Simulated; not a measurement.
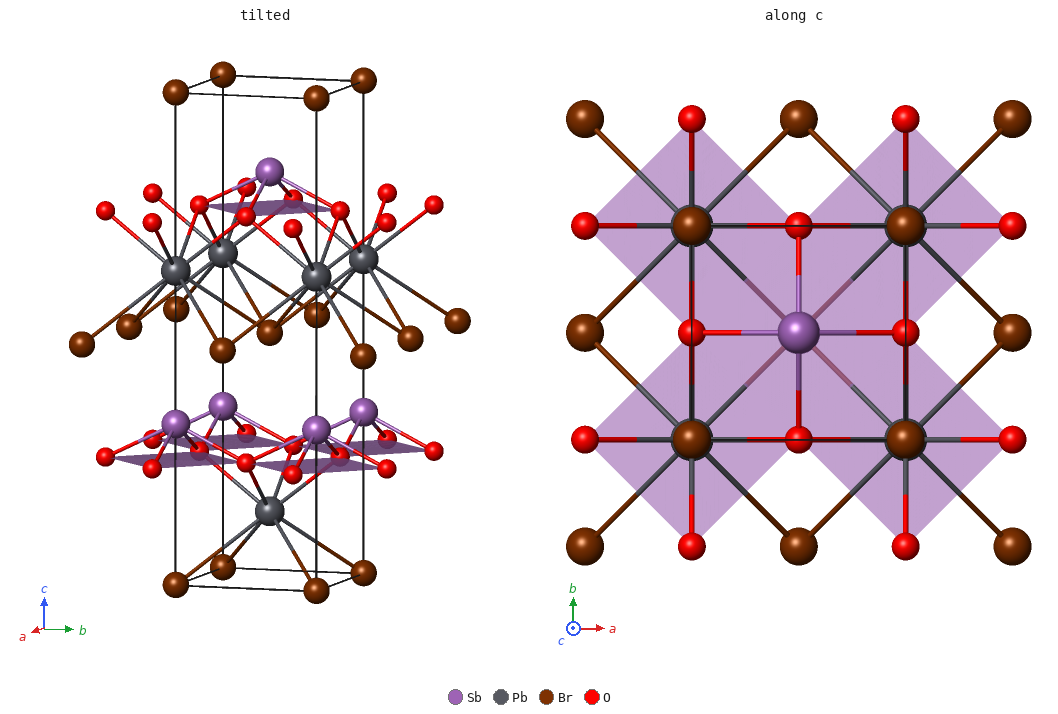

The crystal in a polyhedral representation, seen slightly off an axis and along the c axis. The conventional unit cell is outlined; an atom on or near a face, edge or corner is repeated at each equivalent position. Some atoms of the next cells are drawn as well.

SbPbBrO2, space group I4mm (No. 107), a = 3.87 Å, b = 3.87 Å, c = 12.94 Å, α = 90.00°, β = 90.00°, γ = 90.00°.

The calculation used DFT, r2SCAN, plane waves, PAW, with a plane-wave cutoff of 500 eV, k-points about 0.23 Å⁻¹ apart, no spin polarisation.

Question: Is it conducting or gapped at this level?

Answer: A semiconductor at this level, with a gap of 1.83 eV, indirect; the smallest direct gap is 2.67 eV.

Question: State the hydrostatic pressure.

Answer: The computed pressure is 1.2 GPa (compressed: it would expand).

It goes back to a structure listed in the Materials Project. Earlier steps of the study may have refined or changed the cell and positions. The program was used for an electronic-structure calculation on it.

Time and hardware: the r2SCAN single point behind this (5 atoms in its input) took 56 s (wall time) on 4 threads of Arm Neoverse N1, with a peak memory of 0.79 GiB. The host was shared with other jobs. The program was a development build.
